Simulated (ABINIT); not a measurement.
**Single-point calculation, with input and output: GaAs**

- system: GaAs (F-43m, 2 atoms in the cell)
- method: Kohn-Sham DFT of a periodic cell, PBE-EpsX, SG15 NC PBE v1.2, no spin polarisation (ABINIT 10.8.3)

The structure derives from an entry of the Crystallography Open Database.

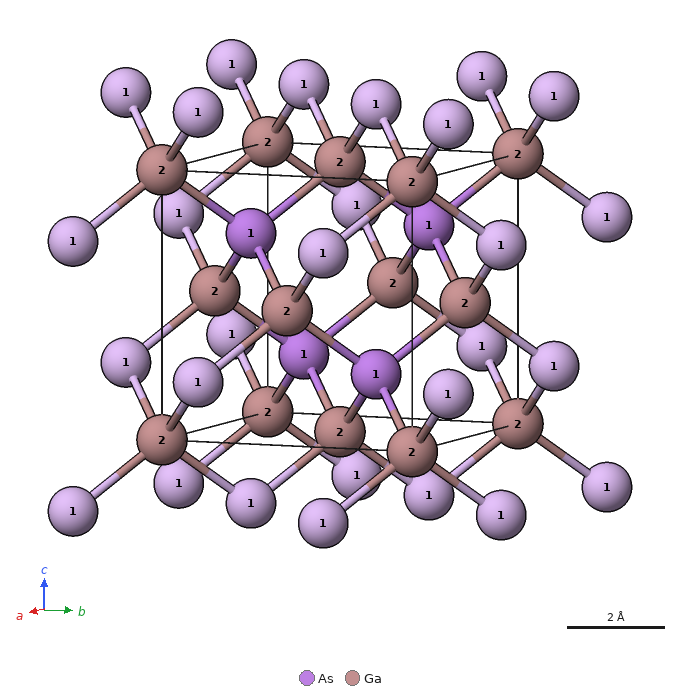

*The structure as given in the input (ball-and-stick view of the cell 4 times as large as that of the calculation, set on its symmetry axes, seen slightly off an axis; neighbours outside the cell are drawn fainter; atoms are numbered from 1 in the order of the input). An atom can appear more than once, as a periodic image.*

Key numbers:

```tsv
quantity	value
outcome	converged
space group (tolerance 0.01 Å)	F-43m (216)
electrons treated	18
free energy	−1956.5156 eV
Fermi energy	4.115 eV
gap on the k-point mesh	0.90 eV
hardware	4 threads of Arm Neoverse V1, 24 GiB of memory available, shared host
wall time	18 min (CPU time 72 min)
peak memory	0.52 GiB
```

Remarks:

Points of doubt noted for this run: coarse exchange mesh; cutoff too low for stress.

Input:
```
# Pseudopotentials
pp_dirpath "./"
pseudos "As_ONCV_PBE-1.2.upf, Ga_ONCV_PBE-1.2.upf"

# Structure
acell 3*1.0
rprim
     0.0000000000     5.3419722954     5.3419722954
     5.3419722954     0.0000000000     5.3419722954
     5.3419722954     5.3419722954     0.0000000000
ntypat 2
znucl 33 31
natom 2
typat 1 2
xred
     0.7500000000     0.7500000000     0.7500000000
     0.0000000000     0.0000000000     0.0000000000

# Plane-wave basis
ecut 1251.723767 eV

# k points
kptopt 1
ngkpt 6 6 6
nshiftk 1
shiftk 0.0 0.0 0.0

# Exchange and correlation
ixc 41
hyb_mixing 0.0657
fockdownsampling 2 2 2

# Bands and occupations
nband 11
occopt 1

# SCF cycle
nstep 60
diemac 6.0
toldfe 1.0e-7

# Output
iomode 3
prtwf 0
prtden 0
prteig 0
prtebands 0
```

Command:
```bash
mpirun --bind-to none -np 4 abinit run.abi > log 2>&1
```

What the program printed:
```
.Version 10.8.3 of ABINIT
 Symmetries : space group F-4 3 m (#216); Bravais cF (face-center cubic)
================================================================================
 Values of the parameters that define the memory need of the present run
     intxc =       0    ionmov =       0      iscf =       7    lmnmax =       6
     lnmax =       6     mgfft =      48  mpssoang =       3    mqgrid =    3001
     natom =       2  nloc_mem =       1    nspden =       1   nspinor =       1
    nsppol =       1      nsym =      24    n1xccc =       0    ntypat =       2
    occopt =       1   xclevel =       2
       mpw =        4573          nfft =      110592          nkpt =          16
================================================================================
================================================================================

--------------------------------------------------------------------------------
------------- Echo of variables that govern the present computation ------------
--------------------------------------------------------------------------------
 -outvars: echo values of preprocessed input variables --------
            acell      1.0000000000E+00  1.0000000000E+00  1.0000000000E+00 Bohr
              amu      7.49215900E+01  6.97230000E+01
           diemac      6.00000000E+00
             ecut      4.60000000E+01 Hartree
 fockdownsampling           2       2       2
   hyb_mixing          6.5700000000E-02
              ixc          41
         kptrlatt        6    0    0      0    6    0      0    0    6
          kptrlen      4.53281380E+01
            natom           2
            nband          11
          nbandhf           9
            ngfft          48      48      48
             nkpt          16
           nkpthf          27
            nstep          60
             nsym          24
           ntypat           2
        optforces           0
        optstress           0
           prtden           0
        prtebands           0
           prteig           0
            prtwf           0
            rprim      0.0000000000E+00  5.3419722954E+00  5.3419722954E+00
                       5.3419722954E+00  0.0000000000E+00  5.3419722954E+00
                       5.3419722954E+00  5.3419722954E+00  0.0000000000E+00
          spgroup         216
           toldfe      1.00000000E-07 Hartree
            typat      1  2
          usefock           1
           xangst      4.2402749971E+00  4.2402749971E+00  4.2402749971E+00
                       0.0000000000E+00  0.0000000000E+00  0.0000000000E+00
            xcart      8.0129584431E+00  8.0129584431E+00  8.0129584431E+00
                       0.0000000000E+00  0.0000000000E+00  0.0000000000E+00
             xred      7.5000000000E-01  7.5000000000E-01  7.5000000000E-01
                       0.0000000000E+00  0.0000000000E+00  0.0000000000E+00
            znucl       33.00000   31.00000

================================================================================

 chkinp: Checking input parameters for consistency.

================================================================================
== DATASET  1 ==================================================================

--- !DatasetInfo
iteration_state: {dtset: 1, }
dimensions: {natom: 2, nkpt: 16, mband: 11, nsppol: 1, nspinor: 1, nspden: 1, mpw: 4573, }
cutoff_energies: {ecut:  46.0, pawecutdg:  -1.0, }
electrons: {nelect:   1.80000000E+01, charge:   0.00000000E+00, occopt:   1.00000000E+00, tsmear:   1.00000000E-02, }
meta: {optdriver: 0, ionmov: 0, optcell: 0, iscf: 7, paral_kgb: 0, }
...

 Exchange-correlation functional for the present dataset will be:
  PBE0 with alpha=0.25

 Real(R)+Recip(G) space primitive vectors, cartesian coordinates (Bohr,Bohr^-1):
 R(1)=  0.0000000  5.3419723  5.3419723  G(1)= -0.0935984  0.0935984  0.0935984
 R(2)=  5.3419723  0.0000000  5.3419723  G(2)=  0.0935984 -0.0935984  0.0935984
 R(3)=  5.3419723  5.3419723  0.0000000  G(3)=  0.0935984  0.0935984 -0.0935984
 Unit cell volume ucvol=  3.0488418E+02 bohr^3
 Angles (23,13,12)=  6.00000000E+01  6.00000000E+01  6.00000000E+01 degrees

 getcut: wavevector=  0.0000  0.0000  0.0000  ngfft=  48  48  48
         ecut(hartree)=     46.000   => boxcut(ratio)=   2.08104

--- Pseudopotential description ------------------------------------------------
- pspini: atom type   1  psp file is ./As_ONCV_PBE-1.2.upf
12 -101130 2 -1 602                           pspcod,pspxc,lmax,lloc,mmax
     nproj     2     2     2

- pspini: atom type   2  psp file is ./Ga_ONCV_PBE-1.2.upf
12 -101130 2 -1 602                           pspcod,pspxc,lmax,lloc,mmax
     nproj     2     2     2

   5.81415264E+02                                ecore*ucvol(ha*bohr**3)
--------------------------------------------------------------------------------

================================================================================

--- !BeginCycle
iteration_state: {dtset: 1, }
solver: {iscf: 7, nstep: 60, nline: 4, wfoptalg: 0, }
tolerances: {toldfe: 1.00E-07, }
...

     iter   Etot(hartree)      deltaE(h)  residm     vres2
 ETOT  1  -67.822653600678    -6.782E+01 5.642E-01 6.763E+03
 ETOT  2  -70.771433446066    -2.949E+00 9.759E-02 1.113E+04
 ETOT  3  -71.677107707506    -9.057E-01 7.129E-03 2.106E+03
 ETOT  4  -71.804545732511    -1.274E-01 3.245E-03 9.570E+02
 ETOT  5  -71.854439640698    -4.989E-02 8.885E-04 4.691E+02
 ETOT  6  -71.888275903879    -3.384E-02 3.385E-04 1.181E+02
 ETOT  7  -71.899159867320    -1.088E-02 2.734E-04 1.252E+01
 ETOT  8  -71.900542419488    -1.383E-03 9.324E-05 5.733E-01
 ETOT  9  -71.900622252408    -7.983E-05 5.452E-05 8.108E-03
 ETOT 10  -71.900622150031     1.024E-07 7.269E-05 2.434E-03
 ETOT 11  -71.900621700032     4.500E-07 9.015E-05 1.986E-04
 ETOT 12  -71.900622115001    -4.150E-07 7.779E-05 7.109E-06
 ETOT 13  -71.900622355516    -2.405E-07 1.080E-04 1.021E-07
 ETOT 14  -71.900622344744     1.077E-08 9.487E-05 9.102E-08
 ETOT 15  -71.900622340135     4.610E-09 8.809E-05 2.759E-09

 At SCF step   15, etot is converged :
  for the second time, diff in etot=  4.610E-09 < toldfe=  1.000E-07

--- !ResultsGS
iteration_state: {dtset: 1, }
comment   : Summary of ground state results
lattice_vectors:
- [  0.0000000,   5.3419723,   5.3419723, ]
- [  5.3419723,   0.0000000,   5.3419723, ]
- [  5.3419723,   5.3419723,   0.0000000, ]
lattice_lengths: [   7.55469,    7.55469,    7.55469, ]
lattice_angles: [ 60.000,  60.000,  60.000, ] # degrees, (23, 13, 12)
lattice_volume:   3.0488418E+02
convergence: {deltae:  4.610E-09, res2:  2.759E-09, residm:  8.809E-05, diffor:  0.000E+00, }
etotal    :  -7.19006223E+01
entropy   :   0.00000000E+00
fermie    :   1.51231906E-01
cartesian_stress_tensor: null
pressure_GPa: null
xred      :
- [  7.5000E-01,   7.5000E-01,   7.5000E-01, As]
- [  0.0000E+00,   0.0000E+00,   0.0000E+00, Ga]
cartesian_forces: null
force_length_stats: {min: null, max: null, mean: null, }
...

 Integrated electronic density in atomic spheres:
 ------------------------------------------------
 Atom  Sphere_radius  Integrated_density
    1        2.00000          2.43943965
    2        2.00000         10.81195344
================================================================================

 ----iterations are completed or convergence reached----

 Mean square residual over all n,k,spin=   50.074E-08; max=  88.095E-06
 reduced coordinates (array xred) for    2 atoms
       0.750000000000      0.750000000000      0.750000000000
       0.000000000000      0.000000000000      0.000000000000

 cartesian coordinates (angstrom) at end:
    1      4.24027499712465     4.24027499712465     4.24027499712465
    2      0.00000000000000     0.00000000000000     0.00000000000000
 length scales=  1.000000000000  1.000000000000  1.000000000000 bohr
              =  0.529177210544  0.529177210544  0.529177210544 angstroms
 Fermi (or HOMO) energy (hartree) =   0.15123   Average Vxc (hartree)=  -0.32114
 Eigenvalues (hartree) for nkpt=  16  k points:
 kpt#   1, nband= 11, wtk=  0.00463, kpt=  0.0000  0.0000  0.0000 (reduced coord)
  -0.40242   -0.40242   -0.40242   -0.39932   -0.39932   -0.32826    0.15123    0.15123
   0.15123    0.18431    0.30232
 prteigrs : prtvol=0 or 1, do not print more k-points.

--- !EnergyTerms
iteration_state     : {dtset: 1, }
comment             : Components of total free energy in Hartree
kinetic             :  6.26875260949780E+01
hartree             :  2.64163001961428E+01
xc                  : -9.97126312839831E+00
Ewald energy        : -4.65050576608855E+01
psp_core            :  1.90700371784295E+00
local_psp           : -6.46030289224223E+01
non_local_psp+x     : -4.18321026373923E+01
total_energy        : -7.19006223401345E+01
...

--- !EnergyTermsDC
iteration_state     : {dtset: 1, }
comment             : '"Double-counting" decomposition of free energy'
band_energy         : -4.39156585520565E+00
Ewald energy        : -4.65050576608855E+01
psp_core            :  1.90700371784295E+00
xc_dc               : -2.29110095539603E+01
total_energy_dc     : -7.19006293522085E+01
...

== END DATASET(S) ==============================================================
================================================================================

 -outvars: echo values of variables after computation  --------
            acell      1.0000000000E+00  1.0000000000E+00  1.0000000000E+00 Bohr
           etotal     -7.1900622340E+01
            fcart      9.9999999999E+99  9.9999999999E+99  9.9999999999E+99
                       9.9999999999E+99  9.9999999999E+99  9.9999999999E+99
            rprim      0.0000000000E+00  5.3419722954E+00  5.3419722954E+00
                       5.3419722954E+00  0.0000000000E+00  5.3419722954E+00
                       5.3419722954E+00  5.3419722954E+00  0.0000000000E+00
           strten      9.9999999999E+99  9.9999999999E+99  9.9999999999E+99
                       9.9999999999E+99  9.9999999999E+99  9.9999999999E+99
           xangst      4.2402749971E+00  4.2402749971E+00  4.2402749971E+00
                       0.0000000000E+00  0.0000000000E+00  0.0000000000E+00
             xred      7.5000000000E-01  7.5000000000E-01  7.5000000000E-01
                       0.0000000000E+00  0.0000000000E+00  0.0000000000E+00
 Calculation completed.
```
